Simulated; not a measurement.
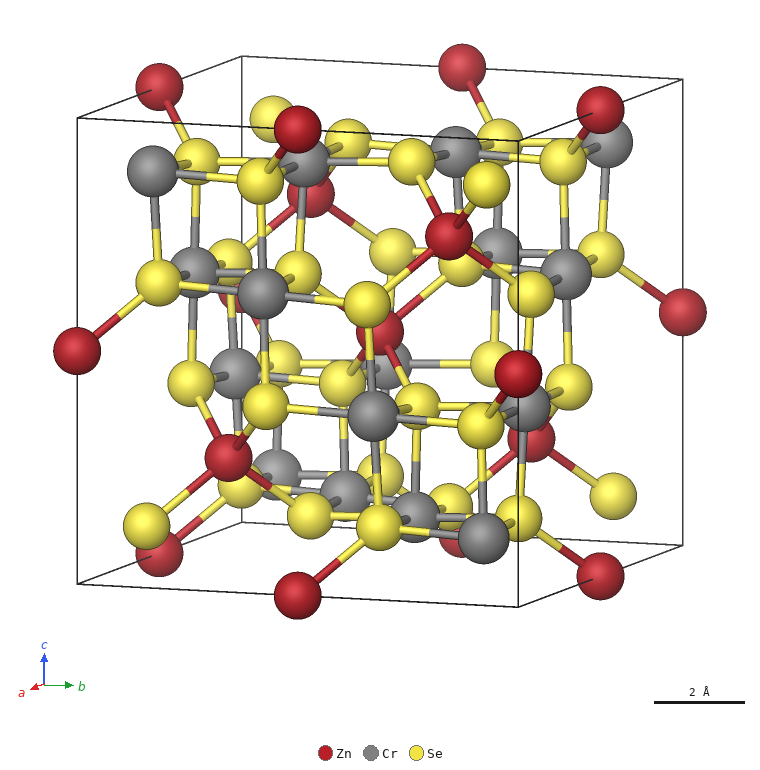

**Figure 1.** The structure as given in the input (ball-and-stick view of the cell 4 times as large as that of the calculation, set on its symmetry axes, seen slightly off an axis). Near neighbours in the crystal (not all of them lie inside the picture): Zn has 4 Se at 2.47 Å; Cr has 6 Se at 2.53 Å; Se has 3 Cr at 2.53 Å and 1 Zn at 2.47 Å.

# Field-gradient calculation, with input and output: ZnCr2Se4 (part 1 of 3)

System: ZnCr2Se4 (Fd-3m, 14 atoms in the cell).
Method: DFT, r2SCAN, plane-wave PAW, default files, scalar-relativistic, spin-polarised.

It belongs to a series of runs on one base structure; here: functional r2SCAN, antiparallel start moments at the relaxed positions. Figures and captions count atoms from 1; the log counts them from 0 in places.

The program's output:
```
Engine: dft, x86_64-unknown-linux-gnu
Pseudopotentials: kind: paw
Pseudopotential: Zn, paw, valence charge 12, recommended cutoff 500 eV (meta_gga), Zn.paw
Pseudopotential: Cr, paw, valence charge 14, recommended cutoff 500 eV (meta_gga), Cr.paw
Pseudopotential: Se, paw, valence charge 16, recommended cutoff 500 eV (meta_gga), Se.paw
Functional definition: r2SCAN
  parameter k0 = 0.174
  parameter k1 = 0.065
  parameter a1 = 4.9479
  exchange = r2scan_x(k0 = k0, k1 = k1, a1 = a1)
  correlation = r2scan_c
Crystal: 14 atoms, lattice volume = 292.869 Å³
Basis set: ecut = 500 eV, 7391 PW (Γ), exchange–correlation on 240×240×240 points (64 copies of the dense FFT grid, shifted against one another)
Bands: 132, of which v1, the nominal top of the filled ones, is band 104 counted from 1 (103 counted from 0)
Symmetry: 8 space group operations
Space group: Imma (ITA 74), of the structure as read, at distance tolerance 6.6e-5 Å
Magnetic group: BNS 141.555 (UNI 1215), of the structure as read, at distance tolerance 6.6e-5 Å
k-points: 95 of 512
Non-local potential: Zn, projectors of the file, l = 0: 2, l = 1: 2, l = 2: 3, l = 3: 1
Non-local potential: Cr, projectors of the file, l = 0: 3, l = 1: 2, l = 2: 3, l = 3: 1
Non-local potential: Se, projectors of the file, l = 0: 2, l = 1: 2, l = 2: 3, l = 3: 1
PAW form: soft (Blöchl's): semilocal exchange-correlation on the pseudo side does not see the compensation charge
PAW frozen core: Zn, regenerated for the run's functional (the file was generated under x = pbe(κ = 0.804, μ = 0.2195149727645171), c = pbe(β = 0.06672455060314922))
PAW frozen core: Cr, regenerated for the run's functional (the file was generated under x = pbe(κ = 0.804, μ = 0.2195149727645171), c = pbe(β = 0.06672455060314922))
PAW frozen core: Se, regenerated for the run's functional (the file was generated under x = pbe(κ = 0.804, μ = 0.2195149727645171), c = pbe(β = 0.06672455060314922))
PAW one-centre angular grid: Zn, 590 points (default); XC on 261 of its mesh's 2673 points in the sphere
PAW one-centre angular grid: Cr, 590 points (default); XC on 160 Gauss nodes
PAW one-centre angular grid: Se, 590 points (default); XC on 160 Gauss nodes
Initial density: superposition of atomic densities (chi_scale 0.1, normalization cell, long waves kept (reshape's long-wave potential 0.01 eV rms))
Starting moments: Σ|m| = 12 μB on 4 of 14 sites
Starting magnetic order: altermagnet, d-wave, planar spin-momentum locking; spin-degenerate planes through Γ normal to [1 -1 -1], [1 1 -1] of the run's lattice
Initial wavefunctions: pseudopotential atomic-orbital guess
Functional: x = r2scan, c = r2scan; τ floored in thin density (d = 2e-4 eV/Å³)
SCF iter   1: F=—  HF=-64018.503844 eV  |F-HF|=—  |Δ(HF+E_count)|=         —  Δρ=3.46e-2 (↑3.46e-2 ↓3.46e-2)  dr2=6.98e0  dr2_τ=6.02e-2  dr2_m=1.54e0  M=0.000 μB ∫|m|=13.359 μB  β_m=0.30  ethr=3.10e-3  ⟨swp⟩=5.9  Hψ=87849  notcnv=0  defer=111
Mixer restart at iter 1: flushing history
preconditioner: auto → Resta (q_TF=auto, 2.577 Å⁻¹)  ε∞=5.5  [insulator: Δε(μ)=0.501 eV  Ē_g=9.996 eV  σ=0.050 eV  W_gap=0.99  n_scr=64 (ndim 8)  ℏωp=21.3 eV  f_vac=0.035  D(μ)=0.02/eV (n_scr^D=0)  ε∞_Penn≈5.5]
spin=Collinear: Resta preconditioning applied to the charge; magnetization (m = ρ↑ − ρ↓) channel mixes plain (no charge-response kernel on spin).
SCF iter   2: F=—  HF=-64018.438062 eV  |F-HF|=—  |Δ(HF+E_count)|=   6.58e-2  Δρ=2.34e-2 (↑2.34e-2 ↓2.34e-2)  dr2=2.61e0  dr2_τ=2.93e-2  dr2_m=7.81e-1  M=-0.000 μB ∫|m|=13.371 μB  β_m=0.30  ethr=3.10e-3  ⟨swp⟩=2.0  Hψ=38866  notcnv=0  defer=2934  κ⁻¹=1.0e0(r=1)
SCF iter   3: F=—  HF=-64018.772799 eV  |F-HF|=—  |Δ(HF+E_count)|=   3.35e-1  Δρ=1.14e-2 (↑1.14e-2 ↓1.14e-2)  dr2=5.80e-1  dr2_τ=8.81e-3  dr2_m=1.69e-1  M=0.000 μB ∫|m|=13.462 μB  β_m=0.30  ethr=1.26e-3  ⟨swp⟩=2.0  Hψ=35066  notcnv=0  defer=2934  κ⁻¹=3.9e-2(r=2)
SCF iter   4: F=—  HF=-64019.154985 eV  |F-HF|=—  |Δ(HF+E_count)|=   3.82e-1  Δρ=3.05e-3 (↑3.05e-3 ↓3.05e-3)  dr2=1.09e-1  dr2_τ=5.22e-4  dr2_m=5.24e-3  M=0.000 μB ∫|m|=13.556 μB  β_m=0.30  ethr=2.79e-4  ⟨swp⟩=2.2  Hψ=50638  notcnv=0  defer=3364  κ⁻¹=4.1e-3(r=3)
SCF iter   5: F=—  HF=-64019.180787 eV  |F-HF|=—  |Δ(HF+E_count)|=         —  Δρ=1.53e-3 (↑1.53e-3 ↓1.53e-3)  dr2=2.62e-2  dr2_τ=3.45e-4  dr2_m=9.42e-4  M=-0.000 μB ∫|m|=13.549 μB  β_m=0.30  ethr=5.23e-5  ⟨swp⟩=2.0  Hψ=30575  notcnv=0  defer=3364
Mixer restart at iter 5: flushing history
SCF iter   6: F=—  HF=-64019.176230 eV  |F-HF|=—  |Δ(HF+E_count)|=   4.56e-3  Δρ=1.22e-3 (↑1.22e-3 ↓1.22e-3)  dr2=1.62e-2  dr2_τ=1.54e-4  dr2_m=4.30e-4  M=-0.000 μB ∫|m|=13.538 μB  β_m=0.30  ethr=1.26e-5  ⟨swp⟩=2.0  Hψ=28958  notcnv=0  defer=3402  κ⁻¹=1.0e0(r=1)
SCF iter   7: F=—  HF=-64019.174796 eV  |F-HF|=—  |Δ(HF+E_count)|=   1.43e-3  Δρ=4.32e-4 (↑4.32e-4 ↓4.32e-4)  dr2=2.31e-3  dr2_τ=1.21e-5  dr2_m=2.09e-5  M=0.000 μB ∫|m|=13.519 μB  β_m=0.30  ethr=7.77e-6  ⟨swp⟩=2.0  Hψ=38570  notcnv=0  defer=3410  κ⁻¹=3.3e-2(r=2)
SCF iter   8: F=—  HF=-64019.175295 eV  |F-HF|=—  |Δ(HF+E_count)|=   4.99e-4  Δρ=2.36e-4 (↑2.36e-4 ↓2.36e-4)  dr2=1.14e-3  dr2_τ=3.67e-6  dr2_m=4.21e-6  M=-0.000 μB ∫|m|=13.518 μB  β_m=0.30  ethr=1.11e-6  ⟨swp⟩=2.0  Hψ=33152  notcnv=0  defer=3410  κ⁻¹=4.9e-3(r=3)
SCF iter   9: F=—  HF=-64019.175333 eV  |F-HF|=—  |Δ(HF+E_count)|=   3.83e-5  Δρ=2.13e-4 (↑2.13e-4 ↓2.13e-4)  dr2=9.14e-4  dr2_τ=3.08e-6  dr2_m=3.62e-6  M=-0.000 μB ∫|m|=13.518 μB  β_m=0.30  ethr=5.49e-7  ⟨swp⟩=1.0  Hψ=25080  notcnv=0  defer=3410  κ⁻¹=8.3e-4(r=4)
SCF iter  10: F=—  HF=-64019.175479 eV  |F-HF|=—  |Δ(HF+E_count)|=   1.46e-4  Δρ=8.98e-5 (↑8.98e-5 ↓8.98e-5)  dr2=5.18e-5  dr2_τ=1.02e-6  dr2_m=4.96e-6  M=0.000 μB ∫|m|=13.512 μB  β_m=0.30  ethr=4.39e-7  ⟨swp⟩=2.0  Hψ=32680  notcnv=0  defer=3410  κ⁻¹=1.2e-5(r=5)
SCF iter  11: F=—  HF=-64019.175523 eV  |F-HF|=—  |Δ(HF+E_count)|=   4.37e-5  Δρ=7.05e-5 (↑7.05e-5 ↓7.05e-5)  dr2=3.42e-5  dr2_τ=6.45e-7  dr2_m=2.66e-6  M=0.000 μB ∫|m|=13.512 μB  β_m=0.30  ethr=2.49e-8  ⟨swp⟩=1.1  Hψ=25098  notcnv=0  defer=3410  κ⁻¹=1.1e-5(r=6)
SCF iter  12: F=—  HF=-64019.175563 eV  |F-HF|=—  |Δ(HF+E_count)|=   4.01e-5  Δρ=1.60e-5 (↑1.60e-5 ↓1.60e-5)  dr2=3.01e-6  dr2_τ=2.07e-8  dr2_m=1.53e-8  M=-0.000 μB ∫|m|=13.511 μB  β_m=0.30  ethr=1.64e-8  ⟨swp⟩=2.0  Hψ=36480  notcnv=0  defer=3410  κ⁻¹=4.6e-6(r=7)
SCF iter  13: F=—  HF=-64019.175563 eV  |F-HF|=—  |Δ(HF+E_count)|=   2.05e-8  Δρ=6.57e-6 (↑6.57e-6 ↓6.57e-6)  dr2=3.07e-7  dr2_τ=3.95e-9  dr2_m=2.23e-8  M=0.000 μB ∫|m|=13.512 μB  β_m=0.30  ethr=1.45e-9  ⟨swp⟩=2.0  Hψ=32642  notcnv=0  defer=3410  κ⁻¹=2.8e-6(r=8)
SCF iter  14: F=—  HF=-64019.175563 eV  |F-HF|=—  |Δ(HF+E_count)|=   1.55e-7  Δρ=4.60e-6 (↑4.60e-6 ↓4.60e-6)  dr2=2.33e-7  dr2_τ=1.57e-9  dr2_m=4.32e-9  M=0.000 μB ∫|m|=13.512 μB  β_m=0.30  ethr=1.48e-10  ⟨swp⟩=2.0  Hψ=35340  notcnv=0  defer=3410  κ⁻¹=4.3e-7(r=8)
SCF iter  15: F=—  HF=-64019.175563 eV  |F-HF|=—  |Δ(HF+E_count)|=   4.18e-8  Δρ=2.02e-6 (↑2.02e-6 ↓2.02e-6)  dr2=4.22e-8  dr2_τ=3.26e-10  dr2_m=5.44e-10  M=-0.000 μB ∫|m|=13.512 μB  β_m=0.30  ethr=1.12e-10  ⟨swp⟩=2.0  Hψ=27274  notcnv=0  defer=3410  κ⁻¹=7.7e-7(r=8)
SCF iter  16: F=-64019.175563 eV  HF=-64019.175563 eV  |F-HF|=3.01e-8  |Δ(HF+E_count)|=   2.28e-8  Δρ=1.64e-6 (↑1.64e-6 ↓1.64e-6)  dr2=3.90e-8  dr2_τ=2.57e-10  dr2_m=4.86e-10  M=-0.000 μB ∫|m|=13.512 μB  ethr=2.03e-11  ⟨swp⟩=11.5  Hψ=175953  notcnv=0
SCF 1 converged in 16 iterations: F = -64019.175563 eV  dr2 = 3.90e-8
  greatest PAW one-centre occupation: 1.000 electrons in one spin orbital (limit 2), on the Cr atom at site 5 (counted from 0), in its partial waves of l = 0
```

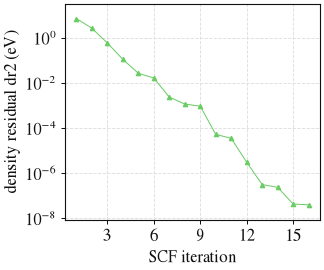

**Figure 2.** Convergence of the self-consistent field: density residual dr2 against the SCF iteration. The residual falls at every step.

```
WARN: an SCF from ferromagnetic starting moments (0.00, 0.00, -3.00, -3.00, -3.00, -3.00, 0.00, 0.00, 0.00, 0.00, 0.00, 0.00, 0.00, 0.00 Bohr magnetons, atom by atom) was not made, by what the run has read of turns of its moments that order reads lower: the deck asks for what bars it, or types moments that do (magnetization.spin_polarized, in the input reference, names some of the keys), or the run goes by scf.lower_state_search: light, the default, which as a rule tries one only behind a close that has lost an order of both signs, or on which an open d or half-filled 4f shell of a PAW file has lost a moment that was set nearer to Hund's than to what is left; or, under a Hubbard U, one that names an f shell that the input leaves bare beside given moments, or a larger moment for a shell of low spin that is given one. standard, with a start from the atoms, tries one behind each close (in a relaxation, ahead of its steps or at their end). To set out from that order, type those moments (crystal.atoms[].spin; where shells were raised to Hund's moment, beside crystal.symmetry.detect: false) under scf.lower_state_search: light. The bands of the close that named these starting moments, or of the one ahead of a search that led to it (under cold or Methfessel-Paxton smearing those of the Gaussian ahead of it) read a cost of -107.83 meV for the turn to them, carried on from a small turn (-107.83 by the pairs of d shells alone)
this state was not tested for a lower state beside it, because the mixer in use, unlike msr1, does not test its closes by its own steps (another_mixer; see scf.mixing.algorithm and scf.lower_state_search)
SCF converged after 16 iterations
Magnetization: -0.0000 μB (104.0000 up, 104.0000 down)
Absolute magnetization: 13.5196 μB (∫|ρ↑−ρ↓|, with the PAW one-centre terms)
Spin contamination: 6.2425 ħ² per cell (⟨S²⟩ above its minimum at these occupations)
Per-site moments (μB) at R_I (Å): [(3.1223060582300125e-10, 1.0194978214850623), (3.1223045367139276e-10, 1.0194978214850619), (2.8338736132496427, 1.044010112794387), (-2.833873623653986, 1.0440101129075867), (2.8338736132496463, 1.044010112794387), (-2.8338736236539797, 1.0440101129075867), (0.02609489209756969, 1.0194978216105917), (-0.02609489004727218, 1.0194978214850619), (-0.02609489004727207, 1.0194978214850619), (0.02609489209757, 1.0194978216105899), (-0.026094890047272664, 1.0194978214850623), (0.026094892097569263, 1.0194978216105912), (-0.02609489004727199, 1.0194978214850623), (0.02609489209756997, 1.0194978216105919)]
Free energy (F): -64019.175563 eV
Harris-Foulkes:  -64019.175563 eV  (|F-HF|=3.01e-8)
Internal energy: -64019.175561 eV  (E = F + TS)
E sigma→0 (E₀):  -64019.175562 eV
Entropy (-TS):   -0.000002 eV (-0.000 meV/atom)
Fermi energy:    9.472189 eV
--- Per-component energies (eV) ---
  E_band       = -4123.751159
  E_kinetic    = 2580.955291
  E_local      = -30409.702311  (includes V_loc(G=0)·N_el)
  E_nonlocal   = -3196.758125
  E_hartree    = 14359.998839
  E_xc         = -1582.486973
  E_vxc        = -1747.517304  (∫ρ·V_xc dr)
  E_paw        = -23922.346533  (= ΣΔE_a)
  E_vpaw       = -166.885953  (= ΣTr[D̂ρ^β])
  E_aug_tail   = -0.000921  (compensation charges beyond the density's cutoff)
  E_vtau       = 96.142249  (kinetic-family band-sum trace: ∫τ·v_τ [+ j·A + Jᵃ·Aᵃ] dr)
  E_ewald      = -21833.262120
  E_core_change = -15.572709  (= ΣΔE_core)
  E_smearing   = -0.000002  (= −TS)
  E_closure    = 0.000000  (closes the sum)
  Σ components = -64019.175563   (vs F -64019.175563, Δ=0.00e0)
--- Forces (eV/Å), atoms counted from 1 ---
  atom   1  Zn     0.00000000     0.00000002     0.00000000
  atom   2  Zn     0.00000000    -0.00000002     0.00000000
  atom   3  Cr     0.00000000     0.00000000     0.00000000
  atom   4  Cr     0.00000000     0.00000000     0.00000000
  atom   5  Cr    -0.00000000     0.00000000     0.00000000
  atom   6  Cr     0.00000000     0.00000000     0.00000000
  atom   7  Se    -0.18746514     0.21832017    -0.18746514
  atom   8  Se     0.18746514     0.21832018    -0.18746514
  atom   9  Se    -0.18746514     0.21832018     0.18746514
  atom  10  Se    -0.18746514    -0.21832017    -0.18746514
  atom  11  Se     0.18746514    -0.21832018    -0.18746514
  atom  12  Se     0.18746514     0.21832017     0.18746514
  atom  13  Se    -0.18746514    -0.21832018     0.18746514
  atom  14  Se     0.18746514    -0.21832017     0.18746514
  max |Σ_I F_I| component: 1.39e-16 eV/Å
--- Stress (GPa, compression-positive) ---
        0.042367      -0.000000       0.000000
        0.000000       0.252681       0.000000
        0.000000       0.000000       0.042367
  P = ⅓ Tr σ = 0.1125 GPa (1.125 kbar)
--- PAW observables at the nuclei: V_zz in 10²¹ V/m², potentials from the cell's mean, atoms counted from 1 ---
  atom   1  Zn V_zz =    +0.003037   η = 0.0000   by run symmetry: allowed   C_q = +0.0090 MHz
            electrostatic potential = -3944.059030 V   contact ρ = 166450.562367 e/Å³   contact ρ_s (e/Å³): all electrons -0.000000, valence +0.000000
  atom   2  Zn V_zz =    +0.003037   η = 0.0000   by run symmetry: allowed   C_q = +0.0090 MHz
            electrostatic potential = -3944.059030 V   contact ρ = 166450.562367 e/Å³   contact ρ_s (e/Å³): all electrons -0.000000, valence +0.000000
  atom   3  Cr V_zz =    +0.363118   η = 0.7493   by run symmetry: allowed   C_q = -1.3170 MHz
            electrostatic potential = -2857.194455 V   contact ρ = 76238.846311 e/Å³   contact ρ_s (e/Å³): all electrons -1.475019, valence +4.543208
  atom   4  Cr V_zz =    +0.363118   η = 0.7493   by run symmetry: allowed   C_q = -1.3170 MHz
            electrostatic potential = -2857.194456 V   contact ρ = 76238.846311 e/Å³   contact ρ_s (e/Å³): all electrons +1.475019, valence -4.543208
  atom   5  Cr V_zz =    +0.363118   η = 0.7493   by run symmetry: allowed   C_q = -1.3170 MHz
            electrostatic potential = -2857.194455 V   contact ρ = 76238.846311 e/Å³   contact ρ_s (e/Å³): all electrons -1.475019, valence +4.543208
  atom   6  Cr V_zz =    +0.363118   η = 0.7493   by run symmetry: allowed   C_q = -1.3170 MHz
            electrostatic potential = -2857.194456 V   contact ρ = 76238.846311 e/Å³   contact ρ_s (e/Å³): all electrons +1.475019, valence -4.543208
  atom   7  Se V_zz =    +6.885680   η = 0.0770   by run symmetry: allowed
            electrostatic potential = -4711.658594 V   contact ρ = 262650.485588 e/Å³   contact ρ_s (e/Å³): all electrons +0.345305, valence +0.239983
  atom   8  Se V_zz =    +6.885680   η = 0.0770   by run symmetry: allowed
            electrostatic potential = -4711.658593 V   contact ρ = 262650.485588 e/Å³   contact ρ_s (e/Å³): all electrons -0.345307, valence -0.239983
  atom   9  Se V_zz =    +6.885680   η = 0.0770   by run symmetry: allowed
            electrostatic potential = -4711.658593 V   contact ρ = 262650.485588 e/Å³   contact ρ_s (e/Å³): all electrons -0.345307, valence -0.239983
  atom  10  Se V_zz =    +6.885680   η = 0.0770   by run symmetry: allowed
            electrostatic potential = -4711.658594 V   contact ρ = 262650.485588 e/Å³   contact ρ_s (e/Å³): all electrons +0.345305, valence +0.239983
  atom  11  Se V_zz =    +6.885680   η = 0.0770   by run symmetry: allowed
            electrostatic potential = -4711.658593 V   contact ρ = 262650.485588 e/Å³   contact ρ_s (e/Å³): all electrons -0.345307, valence -0.239983
  atom  12  Se V_zz =    +6.885680   η = 0.0770   by run symmetry: allowed
            electrostatic potential = -4711.658594 V   contact ρ = 262650.485588 e/Å³   contact ρ_s (e/Å³): all electrons +0.345305, valence +0.239983
  atom  13  Se V_zz =    +6.885680   η = 0.0770   by run symmetry: allowed
            electrostatic potential = -4711.658593 V   contact ρ = 262650.485588 e/Å³   contact ρ_s (e/Å³): all electrons -0.345307, valence -0.239983
  atom  14  Se V_zz =    +6.885680   η = 0.0770   by run symmetry: allowed
            electrostatic potential = -4711.658594 V   contact ρ = 262650.485588 e/Å³   contact ρ_s (e/Å³): all electrons +0.345305, valence +0.239983
--- Band table (eV; the first three rows and the last of 190) ---
  k-point 0 ↑: bands = ["-66.7581", "-66.7577", "-62.9673", "-62.9669", "-38.9568", "-38.9565", "-38.9558", "-38.9554", "-38.9520", "-38.9513", "-38.9512", "-38.9511", "-38.9510", "-38.9504", "-38.9501", "-38.9499", "-38.9475", "-38.9456", "-38.9456", "-38.9445", "-38.9428", "-38.9422", "-38.9412", "-38.9404", "-38.9369", "-38.9363", "-38.9346", "-38.9345", "-38.9146", "-38.9141", "-38.9136", "-38.9128", "-38.9127", "-38.9124", "-38.9123", "-38.9122", "-38.9083", "-38.9077", "-38.9067", "-38.9066", "-38.9057", "-38.9054", "-38.9049", "-38.9042", "-36.9920", "-36.9859", "-36.9260", "-36.9193", "-36.9157", "-36.9124", "-33.1430", "-33.1309", "-33.1236", "-33.1205", "-33.0808", "-33.0785", "-5.4400", "-4.2542", "-3.9529", "-3.9307", "-3.9115", "-3.8306", "-3.8095", "-3.7883", "2.0050", "2.0059", "2.0065", "2.0407", "2.0447", "2.0449", "2.0465", "2.0502", "2.1083", "2.1094", "2.3760", "3.0750", "3.5564", "3.5842", "3.6091", "4.7903", "4.7918", "5.9361", "5.9411", "6.3371", "6.4894", "6.5150", "6.5197", "6.5217", "6.5339", "6.5676", "6.6206", "6.8706", "7.2615", "7.3292", "7.3396", "7.3512", "7.4637", "7.5287", "7.6186", "7.6666", "7.7732", "8.9333", "8.9341", "8.9363", "10.3657", "10.6994", "10.8552", "10.8832", "11.2994", "11.5460", "11.7080", "11.8987", "11.9794", "12.0850", "12.1966", "12.5730", "12.6878", "12.7345", "12.8063", "12.8529", "12.9281", "13.2899", "13.3350", "14.5505", "14.5885", "14.6137", "15.4693", "16.0063", "16.0574", "16.1097", "16.6076", "16.6895"]
```

Cost: the run behind this (14 atoms in its input) took 4.6 min (wall time) on 4 threads of Intel Xeon Platinum 8488C (Sapphire Rapids), with a peak memory of 6.4 GiB. Command: `dft run input.yaml --threads 4 --pin off --max-ram 10240MiB --backend cpu --events-out ev --progress --plain --runs-dir out`. The host was shared, and the program was a development build.
